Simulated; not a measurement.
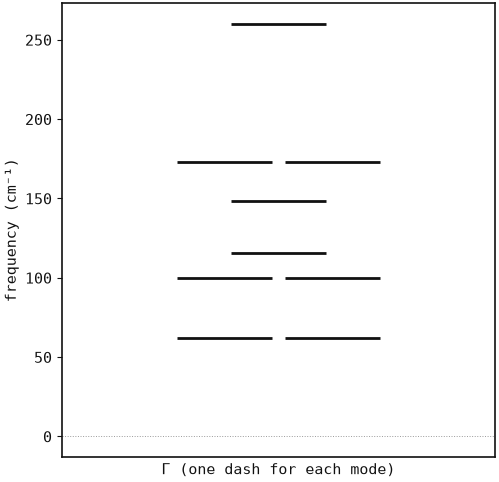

The picture above shows the zone-centre optical phonon frequencies (the three acoustic modes are left out) for TiCd, space group P4/nmm (No. 129).

The given structure:
```
Ti Cd
1.0
     2.88500    0.00000    0.00000
     0.00000    2.88500    0.00000
     0.00000    0.00000    8.93025
Ti Cd
2 2
Direct
  0.00000 0.50000 0.60995
  0.50000 0.00000 0.39005
  0.00000 0.50000 0.13397
  0.50000 0.00000 0.86603
```

How it was computed, with an electronic-structure code: harmonic phonon frequencies at the zone centre with atoms at rest in the given cell, without the long-range term of polar modes, the three translations left out, imaginary frequencies are negative; plane waves with PAW datasets, Γ-centred k mesh. Level: PBEsol, no spin polarisation.

```json
{"setting": "wave cutoff", "value": "420 eV"}
{"setting": "k mesh", "value": "14×14×6"}
{"setting": "occupations", "value": "Fermi–Dirac"}
{"setting": "smearing width", "value": "0.15 eV"}
{"setting": "volume relative to the relaxed cell", "value": "1.02"}
{"setting": "phonon method", "value": "linear response"}
```

### What do the frequencies say about stability?

No frequency is imaginary, so the structure is stable to these displacements (zone-boundary modes weren't tested here).

### Where does the highest mode lie?

The highest mode lies at 259.9 cm⁻¹.

Limits of the calculation: metal sensitive to the k mesh.

The computed values:

| frequency (cm⁻¹) |
| --- |
| 61.9 |
| 61.9 |
| 99.8 |
| 99.8 |
| 115.9 |
| 148.1 |
| 173.2 |
| 173.2 |
| 259.9 |

The PBEsol phonon run behind this needed 5.1 min of wall time on one thread of Arm Neoverse V2, with a peak memory of 2.2 GiB. Launch command: `dft run input.yaml --threads 1 --pin off --max-ram 3072MiB --backend cpu --events-out ev --progress --plain --runs-dir out`. The host was shared, and the program was a development build.
